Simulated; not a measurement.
System: Ru (slab).

```yaml
crystal:
  lattice:
    - [2.68952, 0.00000, 0.00000]
    - [-1.34476, 2.32920, 0.00000]
    - [0.00000, 0.00000, 23.37788]
  atoms:
    - { symbol: Ru, position: [0.66667, 0.33333, 0.36359] }
    - { symbol: Ru, position: [0.33333, 0.66667, 0.45453] }
    - { symbol: Ru, position: [0.66667, 0.33333, 0.54510] }
    - { symbol: Ru, position: [0.33333, 0.66667, 0.63300] }
```

Relaxed with some atoms held in place (force components of up to 0.7 eV/Å remain on those); computed without spin polarisation.

Level of theory: DFT PBEsol, scalar-relativistic, plane waves, PAW.

What will maps of the valence pseudo-density and electron localisation function show?

Ru–Ru (2.69 Å): ρ is about 0.4 e/Å³ halfway; the ELF is about 0.30 at the midpoint.

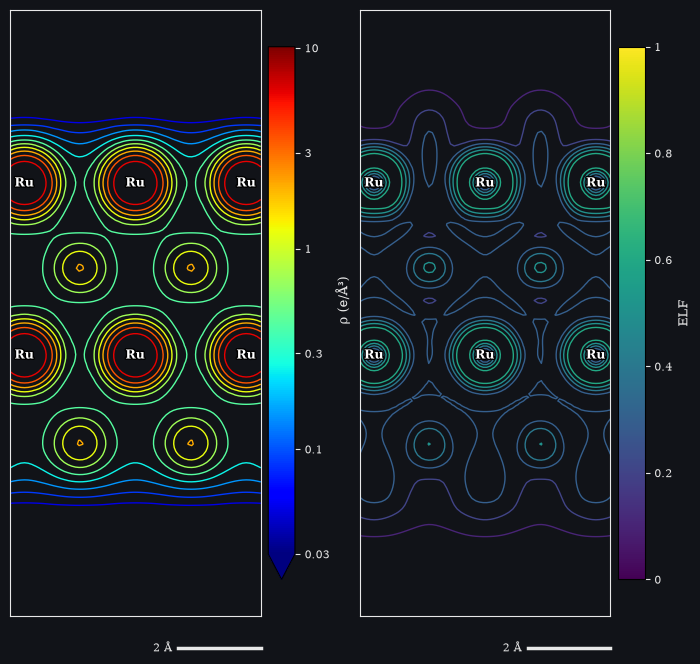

Computed valence pseudo-density and electron localisation function on the (010) plane of the calculation cell, a cut from vacuum to vacuum, in this order. Atoms just off the plane (Ru, 0.8 Å away) can leave unmarked features too.

In a PAW calculation such maps are meaningful between the atoms, not at the nuclei.

Time and hardware: a run of the PBEsol relaxation behind this (4 atoms in its input) took 33 s on one thread of AMD EPYC 7R13 (Zen 3), with a peak memory of 0.44 GiB. Command: `dft run input.yaml --threads 1 --pin off --max-ram 2560MiB --backend cpu --events-out ev --progress --plain --runs-dir out`. The host was shared with other jobs. The program was a development build.
